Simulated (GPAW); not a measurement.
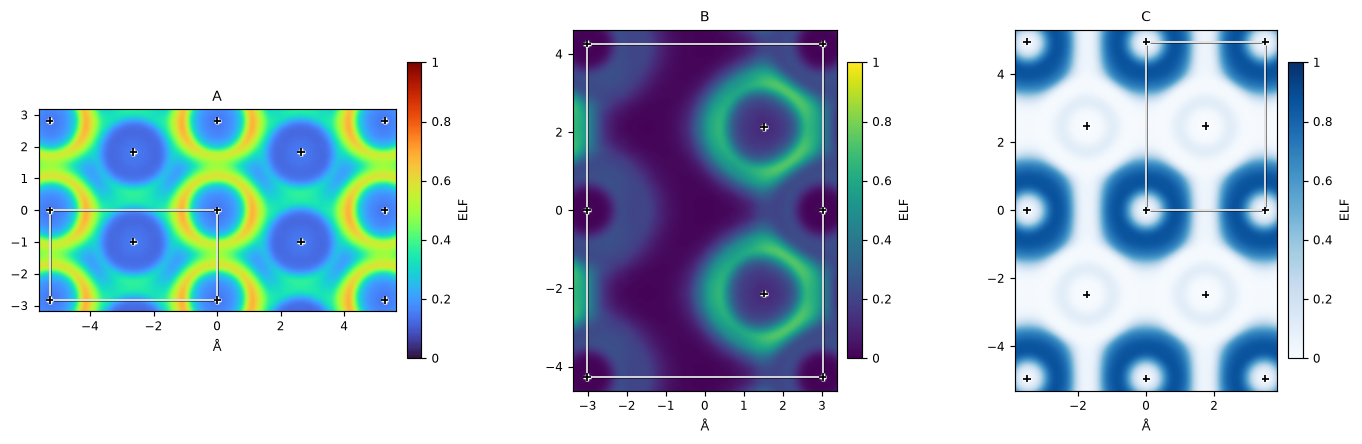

The ELF of 3 systems, each on a plane through atoms (crosses mark nuclei in the plane).

The calculation used GPAW, Kohn-Sham DFT of a periodic cell, PBE, GPAW PAW data sets (gpaw-data 1.2.1).

System 1: GaAs, the (100) plane of the conventional cell. Space group Pmm2; a structure from a database of computed crystals, not necessarily the ambient phase.

```yaml
crystal:
  lattice:
    - [2.67506, 0.00000, 0.00000]
    - [0.00000, 5.26948, 0.00000]
    - [0.00000, 0.00000, 2.82210]
  atoms:
    - { symbol: As, position: [0.00000, 0.00000, 0.00061] }
    - { symbol: Ga, position: [0.00000, 0.50000, 0.64939] }
```

System 2: NaCl, the (011) plane of the conventional cell. Space group Pm-3m; a structure from a database of computed crystals, not necessarily the ambient phase.

```
Cl Na
1.0
     3.50219    0.00000    0.00000
     0.00000    3.50219    0.00000
     0.00000    0.00000    3.50219
Cl Na
1 1
Direct
  0.50000 0.50000 0.50000
  0.00000 0.00000 0.00000
```

System 3: InAs, the (011) plane of the conventional cell. Space group F-43m; computed pressure about 4 GPa in this cell.

Which map belongs to which system?

Panel A is system 1, GaAs: the plane holds As and Ga. Ga–As (2.82 Å): the ELF peaks at about 0.65 between the atoms. Panel B is system 3, InAs: the plane holds In and As. In–As (2.61 Å): the ELF is about 0.55 at the midpoint. Panel C is system 2, NaCl: the plane holds Cl and Na. Na–Cl (3.03 Å): the ELF peaks at about 0.85 in the valence shell of Cl, 0.8 Å from its nucleus, and is about 0.35 at the midpoint: an ionic contact with no shared pair.

Wall-clock times with 2 atoms in the input: PBE single point (2 runs), 16 to 18 s each; PBE band structure, 49 s. They ran on one thread of Arm Neoverse V1. The times give a sense of scale, and aren't a controlled comparison. The hosts were shared, so the times are rough.
